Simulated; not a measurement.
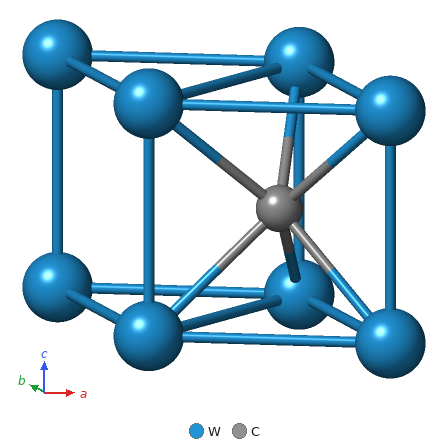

System: WC, space group P-6m2 (No. 187). The picture shows the conventional cell.

Structure:
```yaml
crystal:
  lattice:
    - [2.90050, 0.00000, 0.00000]
    - [-1.45030, 2.51190, 0.00000]
    - [0.00000, 0.00000, 2.82900]
  atoms:
    - { symbol: W, position: [0.00000, 0.00000, 0.00000] }
    - { symbol: C, position: [0.66667, 0.33333, 0.50000] }
```

Method: periodic Kohn-Sham DFT of a crystal at fixed atoms, scaled to the stated factor times the given cell; pressure positive in compression. Level: PBEsol.

- method: frozen-core PAW
- relativity: scalar
- k mesh: 14×14×13
- occupations: Fermi–Dirac
- smearing width: 0.05 eV
- wave cutoff: 420 eV
- PAW set: soft_2

V(given) is 10.31 Å³/atom.

What does the calculation give for the pressure and largest field gradient Vzz against V/V(given)? The V/V(given) takes the values 0.94, 0.96, 0.98, 0.99, 1.01, 1.02, 1.04, 1.06.

The pressure falls from 27.9 GPa at V/V(given) 0.94 to −21.7 GPa at 1.06, and changes sign near 1.00. The largest field gradient Vzz rises from −16.469 1e21 V/m² at V/V(given) 0.94 to −11.696 1e21 V/m² at 1.06. The volume at zero pressure from a fit of the pressures is 10.3 Å³/atom. The bulk modulus from that fit is 410 GPa.

| V/V(given) | pressure (GPa) | largest field gradient Vzz (1e21 V/m²) |
| --- | --- | --- |
| 0.94 | 27.9 | −16.469 |
| 0.96 | 17.4 | −15.480 |
| 0.98 | 7.9 | −14.582 |
| 0.99 | 3.5 | −14.161 |
| 1.01 | −4.7 | −13.376 |
| 1.02 | −8.4 | −13.010 |
| 1.04 | −15.4 | −12.326 |
| 1.06 | −21.7 | −11.696 |

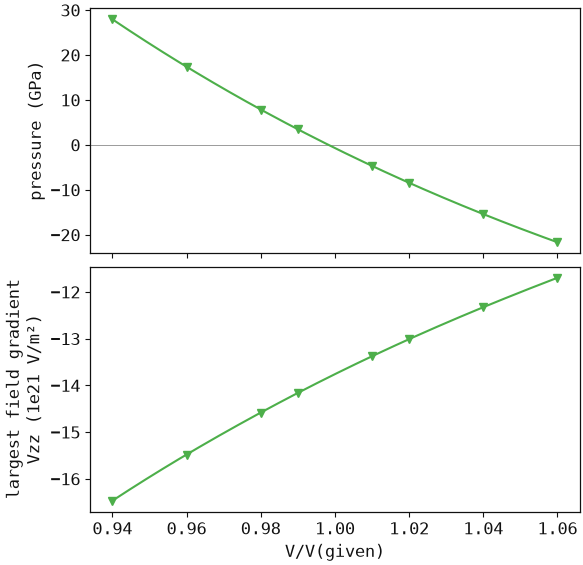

Note: PAW files made with PBE; field gradient without spin-orbit coupling on heavy atoms; no gap: field gradients move with the k mesh; no spin-orbit coupling on heavy atoms; the atomic fractions, and in a volume scan the shape, are frozen while scaling, which makes layered, chain and framework solids too stiff.

Cost: 7 timed runs behind this (inputs of 2 atoms) took 5.7 to 8.2 s of wall time each (median 6.1 s), on one thread of Arm Neoverse V1. Launch command: `dft run input.yaml --threads 1 --pin off --max-ram 3072MiB --backend cpu --events-out ev --progress --plain --runs-dir out`. The hosts were shared, so the times are rough. The program was a development build.
